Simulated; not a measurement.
## Single-point calculation, with input and output: MoF₃ (charge −0.5)

MoF₃ (Pm-3m, 4 atoms in the cell, total charge −0.5), computed with DFT PBE+U, scalar-relativistic, plane waves, PAW, Ueff = 4.38 eV on Mo d, no spin polarisation.

The structure derives from an entry of the Crystallography Open Database.

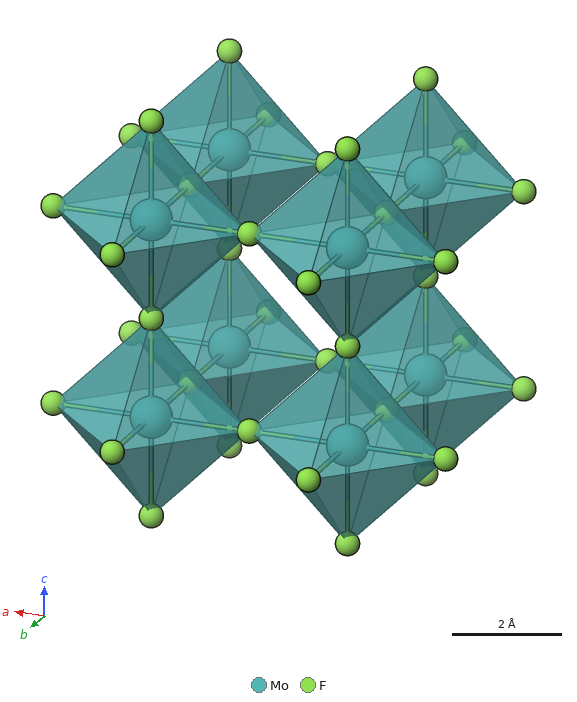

Figure 1. The structure (polyhedral view of the cell of the calculation, seen at an oblique angle; polyhedra are completed across the faces of the cell).

## Input
```yaml
crystal:
  lattice:
    - [3.8985, 0.0, 0.0]
    - [0.0, 3.8985, 0.0]
    - [0.0, 0.0, 3.8985]
  atoms:
    - { symbol: Mo, position: [0.0, 0.0, 0.0] }
    - { symbol: F, position: [0.5, 0.0, 0.0] }
    - { symbol: F, position: [0.0, 0.5, 0.0] }
    - { symbol: F, position: [0.0, 0.0, 0.5] }
total_charge: -0.5
basis:
  ecutwfc: 420
  fft_grid_basis: typed
kpoints:
  mp_grid: { grid: [8, 8, 8] }
hamiltonian:
  xc: pbe
  hubbard: { sites: [{ species: Mo, l: d, u_eff: 4.38 }] }
scf:
  occupations: { method: gaussian, width: 0.05 }
output:
  forces: true
  stress: true
  eigenvalues: true
  bader: true
  write_density: true
  volumetric_format: npy
```

Run on 1 thread of Arm Neoverse V1, 24 GiB of memory available, shared host.

Run as:
```bash
dft run input.yaml --threads 1 --pin off --max-ram 2560MiB --backend cpu --events-out ev --progress --plain --runs-dir out
```

## Log
```
Mo: projections on atomic orbitals take those of the free atom [Ar 3d10] 4s2 4p6 4d5 5s1, of charge +0.00 (hamiltonian.pseudopotentials.projection_atoms); the dataset's partial waves leave at most 6.0e-6 of an orbital's norm unspanned inside its sphere
F: projections on atomic orbitals take those of the free atom [He] 2s2 2p5, of charge +0.00 (hamiltonian.pseudopotentials.projection_atoms); the dataset's partial waves leave at most 1.6e-8 of an orbital's norm unspanned inside its sphere
Engine: dft, aarch64-unknown-linux-gnu
Pseudopotentials: kind: paw
Pseudopotential: Mo, paw, valence charge 14, recommended cutoff 420 eV (normal), Mo.paw
Pseudopotential: F, paw, valence charge 7, recommended cutoff 420 eV (normal), F.paw
Functional definition: PBE
  parameter kappa = 0.804
  parameter beta = 0.06672455060314922
  exchange = pbe_x(kappa = kappa, mu = beta*pi^2/3)
  correlation = pbe_c(beta = beta)
Crystal: 4 atoms, lattice volume = 59.251 Å³
Basis set: ecut = 420 eV, 1189 PW (Γ), exchange–correlation on 54×54×54 points (8 copies of the dense FFT grid, shifted against one another)
Bands: 22, of which v1, the nominal top of the filled ones, is band 18 counted from 1 (17 counted from 0)
Symmetry: 48 space group operations
Space group: Pm-3m (ITA 221), of the structure as read, at distance tolerance 3.9e-5 Å
k-points: 35 of 512
Non-local potential: Mo, projectors of the file, l = 0: 3, l = 1: 2, l = 2: 2, l = 3: 1
Non-local potential: F, projectors of the file, l = 0: 2, l = 1: 2, l = 2: 1
PAW form: soft (Blöchl's): semilocal exchange-correlation on the pseudo side does not see the compensation charge
PAW one-centre angular grid: Mo, 590 points (default); XC on 64 Gauss nodes
PAW one-centre angular grid: F, 110 points (default); XC on 64 Gauss nodes
Initial density: superposition of atomic densities (chi_scale 0.1, normalization cell, long waves of neutral atoms scaled as one to the charged cell's electrons under a Hubbard term (reshape's long-wave potential 0.01 eV rms, cloud 2.11 Å wide))
Initial wavefunctions: pseudopotential atomic-orbital guess
Functional: x = pbe(κ = 0.804, μ = 0.2195149727645171), c = pbe(β = 0.06672455060314922)
SCF iter   1: F=—  HF=-7371.734428 eV  |F-HF|=—  |Δ(HF+E_count)|=         —  Δρ=1.03e-1  dr2=4.53e0  ethr=3.10e-3  ⟨swp⟩=6.1  Hψ=3401  notcnv=0
preconditioner: auto → LDOS  [insulator: Δε(μ)=0.058 eV  Ē_g=13.148 eV  σ=0.050 eV  W_gap=0.52  n_scr=18 (ndim 8)  ℏωp=25.3 eV  f_vac=0.219  D(μ)=2.84/eV (n_scr^D=26)  ε∞_Penn≈4.7  β→1.0]
SCF iter   2: F=—  HF=-7371.880275 eV  |F-HF|=—  |Δ(HF+E_count)|=   1.46e-1  Δρ=6.00e-2  dr2=8.90e-1  ethr=3.10e-3  ⟨swp⟩=2.0  Hψ=1669  notcnv=0  defer=13
SCF iter   3: F=—  HF=-7371.843899 eV  |F-HF|=—  |Δ(HF+E_count)|=   3.64e-2  Δρ=3.51e-2  dr2=4.67e-1  ethr=2.51e-3  ⟨swp⟩=2.2  Hψ=1522  notcnv=0  defer=13
SCF iter   4: F=—  HF=-7371.785974 eV  |F-HF|=—  |Δ(HF+E_count)|=   5.79e-2  Δρ=2.15e-2  dr2=1.58e-1  ethr=1.32e-3  ⟨swp⟩=2.1  Hψ=1071  notcnv=0  defer=13
SCF iter   5: F=—  HF=-7371.770270 eV  |F-HF|=—  |Δ(HF+E_count)|=   1.57e-2  Δρ=7.62e-3  dr2=1.32e-2  ethr=4.44e-4  ⟨swp⟩=2.0  Hψ=1245  notcnv=0  defer=13
SCF iter   6: F=—  HF=-7371.780267 eV  |F-HF|=—  |Δ(HF+E_count)|=   1.00e-2  Δρ=2.93e-3  dr2=1.74e-3  ethr=3.72e-5  ⟨swp⟩=2.4  Hψ=1271  notcnv=0  defer=13
SCF iter   7: F=—  HF=-7371.783843 eV  |F-HF|=—  |Δ(HF+E_count)|=   3.58e-3  Δρ=1.11e-3  dr2=1.85e-4  ethr=4.89e-6  ⟨swp⟩=2.3  Hψ=1370  notcnv=0  defer=13
SCF iter   8: F=—  HF=-7371.784108 eV  |F-HF|=—  |Δ(HF+E_count)|=   2.65e-4  Δρ=5.57e-4  dr2=4.49e-5  ethr=5.21e-7  ⟨swp⟩=2.7  Hψ=1244  notcnv=0  defer=13
SCF iter   9: F=—  HF=-7371.784186 eV  |F-HF|=—  |Δ(HF+E_count)|=   7.81e-5  Δρ=1.57e-4  dr2=3.13e-6  ethr=1.26e-7  ⟨swp⟩=2.0  Hψ=1367  notcnv=0  defer=13
SCF iter  10: F=—  HF=-7371.784192 eV  |F-HF|=—  |Δ(HF+E_count)|=   6.25e-6  Δρ=3.77e-5  dr2=1.73e-7  ethr=8.81e-9  ⟨swp⟩=2.0  Hψ=1354  notcnv=0  defer=13
SCF iter  11: F=-7371.784193 eV  HF=-7371.784193 eV  |F-HF|=4.39e-8  |Δ(HF+E_count)|=   4.16e-7  Δρ=8.08e-6  dr2=8.81e-9  ethr=2.82e-10  ⟨swp⟩=6.4  Hψ=3446  notcnv=0
SCF 1 converged in 11 iterations: F = -7371.784193 eV  dr2 = 8.81e-9
  greatest PAW one-centre occupation: 0.999 electrons in one spin orbital (limit 2), on the Mo atom at site 0 (counted from 0), in its partial waves of l = 0
```

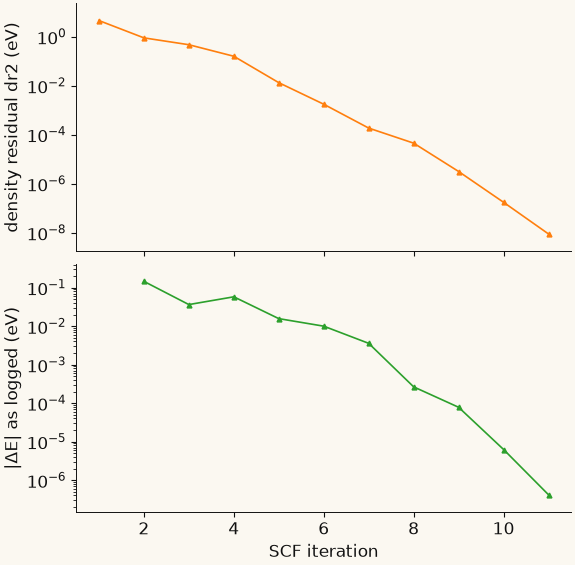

Figure 2. Convergence of the self-consistent field: density residual dr2 and size of the energy change against the SCF iteration. The residual falls at every step.

```
SCF converged after 11 iterations
Free energy (F): -7371.784193 eV
Harris-Foulkes:  -7371.784193 eV  (|F-HF|=4.39e-8)
Internal energy: -7371.778493 eV  (E = F + TS)
E sigma→0 (E₀):  -7371.781343 eV
Entropy (-TS):   -0.005699 eV (-1.425 meV/atom)
Fermi energy:    8.415560 eV
--- Per-component energies (eV) ---
  E_band       = -351.046964
  E_kinetic    = 1078.277998
  E_local      = -3837.458230  (includes V_loc(G=0)·N_el)
  E_nonlocal   = 371.047309
  E_hartree    = 1463.022696
  E_xc         = -426.197541
  E_vxc        = -540.225040  (∫ρ·V_xc dr)
  E_hubbard    = 4.331949  (on-site DFT+U / exact-exchange correction)
  E_vhub       = -1.833452  (the Hubbard potential's part of the band-sum identity)
  E_paw        = -3807.033483  (= ΣΔE_a)
  E_vpaw       = -346.907259  (= ΣTr[D̂ρ^β])
  E_aug_tail   = 0.006252  (compensation charges beyond the density's cutoff)
  E_ewald      = -2217.775445
  E_smearing   = -0.005699  (= −TS)
  E_closure    = 0.000000  (closes the sum)
  E_deformation_potential = -6.085276  (in the stress; not in F)
  Σ components = -7371.784193   (vs F -7371.784193, Δ=0.00e0)
--- Forces (eV/Å), atoms counted from 1 ---
  atom   1  Mo     0.00000000    -0.00000000     0.00000000
  atom   2  F      0.00000000     0.00000000     0.00000000
  atom   3  F      0.00000000     0.00000000     0.00000000
  atom   4  F      0.00000000    -0.00000000     0.00000000
  max |Σ_I F_I| component: 6.05e-29 eV/Å
--- Stress (GPa, compression-positive) ---
       24.463055       0.000000       0.000000
       -0.000000      24.463055       0.000000
       -0.000000       0.000000      24.463055
  P = ⅓ Tr σ = 24.4631 GPa (244.631 kbar)
--- Band table (eV; the first three rows and the last of 35) ---
  k-point 0: bands = ["-53.0496", "-27.3892", "-27.3892", "-27.3892", "-18.6376", "-18.2192", "-18.2192", "-0.0277", "-0.0277", "-0.0277", "1.0172", "1.0172", "1.0172", "1.0649", "1.0649", "1.0649", "6.8114", "6.8114", "6.8114", "9.4816", "11.5495", "11.5495"]
  k-point 1: bands = ["-53.0491", "-27.4320", "-27.3885", "-27.3885", "-18.5911", "-18.2188", "-18.1407", "-0.2513", "-0.0227", "-0.0227", "0.8355", "0.9023", "0.9023", "0.9960", "1.0521", "1.0521", "6.8198", "7.0525", "7.0525", "9.7144", "11.5583", "11.9604"]
  k-point 2: bands = ["-53.0473", "-27.5335", "-27.3867", "-27.3867", "-18.5228", "-18.2177", "-17.9029", "-0.9305", "-0.0054", "-0.0054", "0.5154", "0.6184", "0.6184", "0.9433", "1.0537", "1.0537", "6.8404", "7.6163", "7.6163", "10.3320", "11.5792", "12.8353"]
  k-point 34: bands = ["-53.0403", "-27.6624", "-27.6624", "-27.6624", "-17.4946", "-17.4946", "-17.4946", "-1.9381", "-1.9381", "-1.8051", "-1.3014", "-1.3014", "-1.3014", "1.7126", "1.7126", "1.7126", "9.6096", "9.6096", "9.6096", "13.2916", "15.7876", "15.7876"]
Occupation matrices written to [file]
--- Bader charges: 4 sites ---
  site symbol  charge [e]  shift [e]
     0     Mo      1.7347     0.0039
     1      F     -0.7449     0.0013
     2      F     -0.7449     0.0013
     3      F     -0.7449     0.0013
  estimated error of the sums over rays = 3.3e-4 e
```

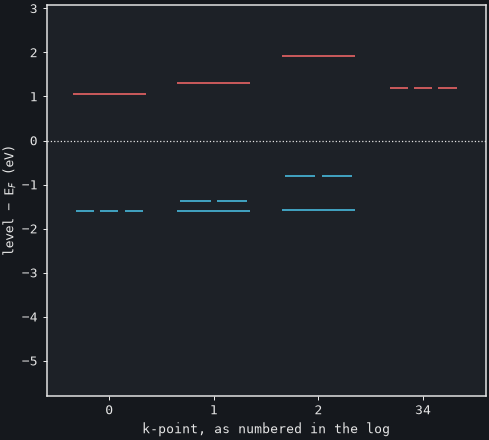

Figure 3. Kohn–Sham levels near the Fermi level (dotted) at the few k-points that the log prints; levels within 0.02 eV of each other stand side by side. The system is metallic on the full mesh.

## Results in brief

```json
{"quantity": "outcome", "value": "converged"}
{"quantity": "space group (tolerance 0.01 Å)", "value": "Pm-3m (221)"}
{"quantity": "electrons treated", "value": "35.500"}
{"quantity": "free energy", "value": "−7371.7842 eV"}
{"quantity": "Fermi energy", "value": "8.416 eV"}
{"quantity": "gap on the k-point mesh", "value": "none (metallic)"}
{"quantity": "pressure", "value": "24.46 GPa"}
{"quantity": "largest force (length of the vector)", "value": "under 0.001 eV/Å"}
{"quantity": "wall time", "value": "34 s"}
{"quantity": "peak memory", "value": "0.34 GiB"}
```
